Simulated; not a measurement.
# What a change does: geometry relaxation on BiPbIO$_{2}$

System: BiPbIO$_{2}$ (5 atoms in the cell).
Method of run 1: DFT, r2SCAN+rVV10, plane waves, PAW, no spin polarisation.

The structure derives from a Materials Project entry. The geometry comes from this level: pbe-d3bj. Text and figures count atoms from 1; the logs count them from 0 in places.

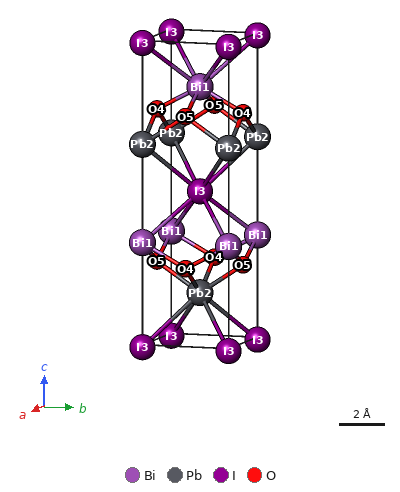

**Figure 1.** The structure as given in the input (ball-and-stick view of the cell 2 times as large as that of the calculation, set on its symmetry axes, seen slightly off an axis; atoms are numbered from 1 in the order of the input). An atom can appear more than once, as a periodic image.

## Input, run 1
```yaml
crystal:
  lattice:
    - [-2.0189449185, 2.0189449185, 6.8209872361]
    - [2.0189449185, -2.0189449185, 6.8209872361]
    - [2.0189449185, 2.0189449185, -6.8209872361]
  atoms:
    - { symbol: Bi, position: [0.3359297404, 0.3359297404, 0.0] }
    - { symbol: Pb, position: [0.6588505107, 0.6588505107, 0.0] }
    - { symbol: I, position: [0.9920414824, 0.9920414824, 0.0] }
    - { symbol: O, position: [0.7565886333, 0.2565886333, 0.5] }
    - { symbol: O, position: [0.2565886333, 0.7565886333, 0.5] }
kpoints:
  mp_grid: { grid: [8, 8, 8] }
hamiltonian:
  xc: r2scan
  dispersion: rvv10
scf:
  occupations: { method: fermi_dirac, width: 0.02 }
relax:
  f_tol: 0.005
  cell: {}
```

Launched with:
```bash
dft run input.yaml --threads 4 --pin off --max-ram 5529MiB --backend cpu --events-out ev --progress --plain --runs-dir out
```

Hardware: 4 threads of Intel Xeon (Granite Rapids), 32 GiB of memory available, shared host.

## Output, shortened to warnings, some set-up lines, iterations and results (run 1)
```
Basis set: ecut = 500 eV, 2825 PW (Γ), FFT grids on a1+a3, a2+a3, a3, exchange–correlation on 144×144×256 points (64 copies of the dense FFT grid, shifted against one another)
Symmetry: 8 space group operations
k-points: 59 of 512 (time reversal used)
Initial density: superposition of atomic densities (neutral atoms: chi_scale 0, normalization atom), corrected by the library's trained network
[...]
SCF iter   1: F=—  HF=-32988.715552 eV  |F-HF|=—  |Δ(HF+E_count)|=         —  Δρ=6.07e-3  dr2=3.97e-2  dr2_τ=9.38e-2  ethr=1.77e-3  ⟨swp⟩=8.6  Hψ=10303  notcnv=0
SCF iter   2: F=—  HF=-32988.777866 eV  |F-HF|=—  |Δ(HF+E_count)|=   6.23e-2  Δρ=3.49e-3  dr2=6.81e-3  dr2_τ=9.78e-4  ethr=6.85e-5  ⟨swp⟩=3.0  Hψ=4144  notcnv=0  defer=100
SCF iter   3: F=—  HF=-32988.778255 eV  |F-HF|=—  |Δ(HF+E_count)|=   3.90e-4  Δρ=1.05e-3  dr2=1.24e-3  dr2_τ=1.28e-4  ethr=1.17e-5  ⟨swp⟩=2.0  Hψ=3217  notcnv=0  defer=41
SCF iter   4: F=—  HF=-32988.778331 eV  |F-HF|=—  |Δ(HF+E_count)|=   7.53e-5  Δρ=4.51e-4  dr2=1.88e-4  dr2_τ=2.24e-5  ethr=2.15e-6  ⟨swp⟩=2.0  Hψ=3215  notcnv=0  defer=41
SCF iter   5: F=—  HF=-32988.778322 eV  |F-HF|=—  |Δ(HF+E_count)|=   8.81e-6  Δρ=1.03e-4  dr2=1.20e-5  dr2_τ=1.06e-6  ethr=3.24e-7  ⟨swp⟩=2.0  Hψ=3140  notcnv=0  defer=41
[... 35 lines ...]
SCF iter   3: F=—  HF=-32988.789752 eV  |F-HF|=—  |Δ(HF+E_count)|=   7.40e-7  Δρ=4.97e-6  dr2=1.05e-8  dr2_τ=7.88e-9  ethr=3.31e-11  ⟨swp⟩=2.0  Hψ=3186  notcnv=0
SCF iter   4: F=—  HF=-32988.789752 eV  |F-HF|=—  |Δ(HF+E_count)|=   4.09e-8  Δρ=5.57e-7  dr2=3.38e-10  dr2_τ=3.08e-11  ethr=1.82e-11  ⟨swp⟩=2.0  Hψ=2607  notcnv=0
SCF iter   5: F=-32988.789752 eV  HF=-32988.789752 eV  |F-HF|=2.18e-11  |Δ(HF+E_count)|=  2.18e-11  Δρ=2.21e-7  dr2=4.11e-11  dr2_τ=7.81e-12  ethr=1.00e-12  ⟨swp⟩=4.0  …
SCF 5 converged in 5 iterations: F = -32988.789752 eV  dr2 = 4.11e-11
relax step   5: F+E_penalty+E_count = -32988.78975229 eV  Δ(F+E_penalty+E_count) = +2.379e-4 eV  max|allowed force component| = 3.046e-3 eV/Å  Δτ_max = 0.0000 Å  P = +0.023 …
basis re-selected at this cell: Δ(F+E_penalty+E_count) = +2.379e-4 eV, ΔP = +0.001 GPa vs the last step (what re-selecting the basis moved, of the pressure what is left beyond the Pulay correction that the steps carried, after the strain that the cell walked since its last selection, with what the …
SCF converged after 5 iterations
Free energy (F): -32988.789752 eV
Harris-Foulkes:  -32988.789752 eV  (|F-HF|=2.18e-11)
Internal energy: -32988.789752 eV  (E = F + TS)
E sigma→0 (E₀):  -32988.789752 eV
Fermi energy:    9.472913 eV
--- Per-component energies (eV) ---
  E_band       = -519.500980
  E_kinetic    = 1127.945345
  E_local      = -5090.738481  (includes V_loc(G=0)·N_el)
  E_nonlocal   = 921.554969
  E_hartree    = 2134.785831
  E_xc         = -609.216197
  E_vxc        = -652.369426  (∫ρ·V_xc dr)
  E_paw        = -26279.367197  (= ΣΔE_a)
  E_vpaw       = -1137.936706  (= ΣTr[D̂ρ^β])
  E_aug_tail   = 0.001295  (compensation charges beyond the density's cutoff)
  E_vtau       = 42.470310  (kinetic-family band-sum trace: ∫τ·v_τ [+ j·A + Jᵃ·Aᵃ] dr)
  E_ewald      = -5195.605538
  E_core_change = 1.850221  (= ΣΔE_core)
  E_smearing   = -0.000000  (= −TS)
  E_closure    = -0.000000  (closes the sum)
  Σ components = -32988.789752   (vs F -32988.789752, Δ=0.00e0)
--- Forces (eV/Å), atoms counted from 1 ---
  atom   1  Bi     0.00000000     0.00000000     0.00025815
  atom   2  Pb    -0.00000000     0.00000000    -0.00304607
  atom   3  I     -0.00000000     0.00000000    -0.00061745
  atom   4  O      0.00000000     0.00000000     0.00170206
  atom   5  O     -0.00000000     0.00000000     0.00170206
  max |Σ_I F_I| component: 1.24e-6 eV/Å
--- Stress (GPa, compression-positive) ---
        0.010179       0.000000      -0.000000
        0.000000       0.010179       0.000000
       -0.000000      -0.000000       0.047603
  P = ⅓ Tr σ = 0.0227 GPa (0.227 kbar)
--- Relaxed structure (4 steps of the walk, 3 accepted, 1 SCFs on fresh bases) ---
  F+E_penalty+E_count = -32988.78975229 eV   max|allowed force component| = 3.046e-3 eV/Å   (the final SCF, on the basis selected at the relaxed cell)
  cell:  # Å, volume = 110.3754 Å³
    - [-2.0083571559064737, 2.0083571559064737, 6.841171436578152]
    - [2.0083571559064737, -2.0083571559064737, 6.841171436578152]
[...]
```

The input of run 2 differs as follows (lines with − go, lines with + come):
```diff
-  xc: r2scan
-  dispersion: rvv10
+  xc: pbe
+  dispersion: d4
```

How does run 2 compare with run 1?

The total energies belong to different models, so their difference says nothing on which is more stable or more accurate. The volume per atom goes from 22.08 to 22.26 Å³. The functional changes from r2SCAN to PBE. The SCF takes 32 iterations over all geometry steps against 35. The default cutoff goes from 500 to 420 eV with the change. On the same kind of shared host run 2 took about 0.34 times as long.

## Output, shortened to warnings, some set-up lines, iterations and results (run 2)
```
Basis set: ecut = 420 eV, 2203 PW (Γ), FFT grids on a1+a3, a2+a3, a3, exchange–correlation on 54×54×100 points (8 copies of the dense FFT grid, shifted against one another)
Symmetry: 8 space group operations
k-points: 59 of 512 (time reversal used)
Initial density: superposition of atomic densities (neutral atoms: chi_scale 0, normalization atom), corrected by the library's trained network
[...]
SCF iter   1: F=—  HF=-32952.885071 eV  |F-HF|=—  |Δ(HF+E_count)|=         —  Δρ=1.48e-3  dr2=3.50e-3  ethr=1.77e-3  ⟨swp⟩=8.4  Hψ=10087  notcnv=0  defer=5
SCF iter   2: F=—  HF=-32952.884651 eV  |F-HF|=—  |Δ(HF+E_count)|=   4.20e-4  Δρ=7.97e-4  dr2=1.09e-3  ethr=6.04e-6  ⟨swp⟩=2.2  Hψ=4138  notcnv=0  defer=93
SCF iter   3: F=—  HF=-32952.884807 eV  |F-HF|=—  |Δ(HF+E_count)|=   1.56e-4  Δρ=1.69e-4  dr2=2.81e-5  ethr=1.88e-6  ⟨swp⟩=2.0  Hψ=2899  notcnv=0  defer=93
SCF iter   4: F=—  HF=-32952.884783 eV  |F-HF|=—  |Δ(HF+E_count)|=   2.42e-5  Δρ=6.20e-5  dr2=4.36e-6  ethr=4.85e-8  ⟨swp⟩=2.0  Hψ=3667  notcnv=0  defer=93
SCF iter   5: F=—  HF=-32952.884785 eV  |F-HF|=—  |Δ(HF+E_count)|=   1.86e-6  Δρ=1.27e-5  dr2=2.20e-7  ethr=7.51e-9  ⟨swp⟩=2.2  Hψ=3402  notcnv=0  defer=93
[... 32 lines ...]
SCF iter   6: F=-32952.884790 eV  HF=-32952.884790 eV  |F-HF|=1.46e-11  |Δ(HF+E_count)|=  7.28e-12  Δρ=3.38e-9  dr2=1.06e-14  ethr=1.00e-12  ⟨swp⟩=1.0  Hψ=2065  notcnv=0
SCF iter   7: F=-32952.884790 eV  HF=-32952.884790 eV  |F-HF|=7.28e-12  |Δ(HF+E_count)|=  7.28e-12  Δρ=9.41e-10  dr2=8.98e-16  ethr=1.00e-12  ⟨swp⟩=1.0  Hψ=2065  notcnv=0
SCF iter   8: F=-32952.884790 eV  HF=-32952.884790 eV  |F-HF|=7.28e-12  |Δ(HF+E_count)|=  7.28e-12  Δρ=3.21e-10  dr2=1.21e-16  ethr=1.00e-12  ⟨swp⟩=1.7  Hψ=4540  notcnv=0
SCF 5 converged in 8 iterations: F = -32952.884790 eV  dr2 = 1.21e-16
relax step   5: F+E_penalty+E_count = -32952.88479004 eV  Δ(F+E_penalty+E_count) = -7.609e-5 eV  max|allowed force component| = 6.084e-4 eV/Å  Δτ_max = 0.0000 Å  P = +0.002 …
basis re-selected at this cell: Δ(F+E_penalty+E_count) = -7.609e-5 eV, ΔP = +0.002 GPa vs the last step (what re-selecting the basis moved, of the pressure what is left beyond the Pulay correction that the steps carried, after the strain that the cell walked since its last selection, with what the …
SCF converged after 8 iterations
Free energy (F): -32952.884790 eV
Harris-Foulkes:  -32952.884790 eV  (|F-HF|=7.28e-12)
Internal energy: -32952.884790 eV  (E = F + TS)
E sigma→0 (E₀):  -32952.884790 eV
Fermi energy:    9.409230 eV
--- Per-component energies (eV) ---
  E_band       = -481.111828
  E_kinetic    = 1126.949669
  E_local      = -5079.626985  (includes V_loc(G=0)·N_el)
  E_nonlocal   = 920.226993
  E_hartree    = 2126.358952
  E_xc         = -649.028753
  E_vxc        = -594.991510  (∫ρ·V_xc dr)
  E_paw        = -26199.472844  (= ΣΔE_a)
  E_vpaw       = -1106.392389  (= ΣTr[D̂ρ^β])
  E_aug_tail   = 0.004490  (compensation charges beyond the density's cutoff)
  E_ewald      = -5196.594016
  E_disp       = -1.702298  (pairwise vdW)
  E_smearing   = -0.000000  (= −TS)
  E_closure    = 0.000000  (closes the sum)
  Σ components = -32952.884790   (vs F -32952.884790, Δ=0.00e0)
--- Forces (eV/Å), atoms counted from 1 ---
  atom   1  Bi     0.00000000    -0.00000000    -0.00001249
  atom   2  Pb    -0.00000000     0.00000000    -0.00060846
  atom   3  I     -0.00000000     0.00000000    -0.00056134
  atom   4  O      0.00000000     0.00000000     0.00059112
  atom   5  O     -0.00000000     0.00000000     0.00059112
  max |Σ_I F_I| component: 5.83e-8 eV/Å
--- Stress (GPa, compression-positive) ---
       -0.000163       0.000000      -0.000000
        0.000000      -0.000163       0.000000
       -0.000000       0.000000       0.006892
  P = ⅓ Tr σ = 0.0022 GPa (0.022 kbar)
--- Relaxed structure (4 steps of the walk, 4 accepted, 1 SCFs on fresh bases) ---
  F+E_penalty+E_count = -32952.88479004 eV   max|allowed force component| = 6.084e-4 eV/Å   (the final SCF, on the basis selected at the relaxed cell)
  cell:  # Å, volume = 111.2849 Å³
    - [-2.01940410555773, 2.01940410555773, 6.822281284634477]
    - [2.01940410555773, -2.01940410555773, 6.822281284634477]
    - [2.01940410555773, 2.01940410555773, -6.822281284634477]
  atoms:
[...]
```

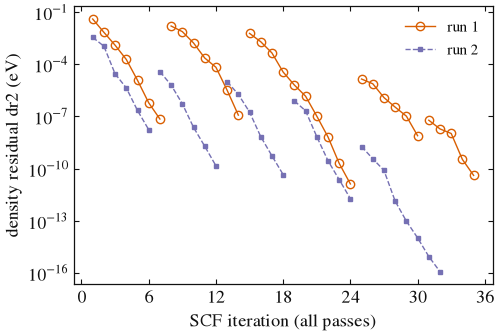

**Figure 2.** Convergence of the two runs: density residual dr2 against the SCF iteration. A break in a curve parts two SCF passes. Run 1 takes 35 iterations in all, and run 2 takes 32.

## The two runs side by side

```tsv
quantity	run 1	run 2
outcome	converged	converged
free energy per atom (eV)	−6597.7580	−6590.5770
pressure (GPa)	0.02	0.00
volume per atom (Å³)	22.08	22.26
largest force (eV/Å)	0.003	0.001
SCF iterations	35	32
irreducible k-points	59	59
wall time (shared host)	42 s	15 s
```

For both runs: Spin–orbit coupling is left out, which matters for Bi and Pb.
